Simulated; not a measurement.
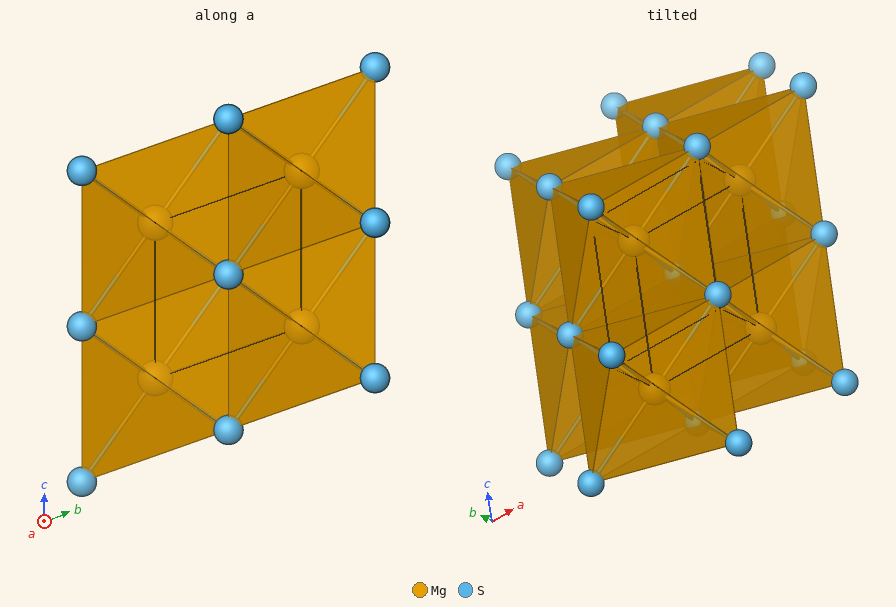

Polyhedral drawing of the structure, looking along the a axis and slightly off an axis. The simulation cell is outlined; an atom on or near a face, edge or corner is repeated at each equivalent position. Some neighbours outside the box are added.

Input for the calculation:
```yaml
crystal:
  lattice:
    - [0.0, 2.64067475, 2.64067475]
    - [2.64067475, 0.0, 2.64067475]
    - [2.64067475, 2.64067475, 0.0]
  atoms:
    - { symbol: Mg, position: [0.0, 0.0, 0.0] }
    - { symbol: S, position: [0.5, 0.5, 0.5] }
basis:
  ecutwfc: 420
kpoints:
  mp_grid: { grid: [8, 8, 8] }
hamiltonian:
  xc: pbesol
scf:
  occupations: { method: gaussian, width: 0.05 }
output:
  forces: true
  stress: true
  eigenvalues: true
```
Run as:
```sh
dft run input.yaml --threads 1 --pin off --max-ram 1228MiB --backend cpu --events-out ev --progress --plain --runs-dir out
```

The calculation used DFT PBEsol, scalar-relativistic, plane waves, PAW, with plane waves up to 420 eV, 8×8×8 k-mesh, Gaussian smearing of 0.05 eV, no spin polarisation.

### What does the calculation say: metal or gapped?

A semiconductor at this level, with a gap of 2.61 eV on the k-mesh (the true edges may lie between mesh points, so the gap can be somewhat smaller).

### How far is the cell from zero pressure?

The computed pressure is -4.0 GPa (stretched: it would shrink).

It goes back to a structure as deposited in the Crystallography Open Database. The cell was then strained or its atoms displaced on purpose. An electronic-structure calculation with the program was run on it.

Timing: the PBEsol single point behind this (2 atoms in its input) took 0.72 s (wall time) on one thread (processor not recorded). The program was a development build.
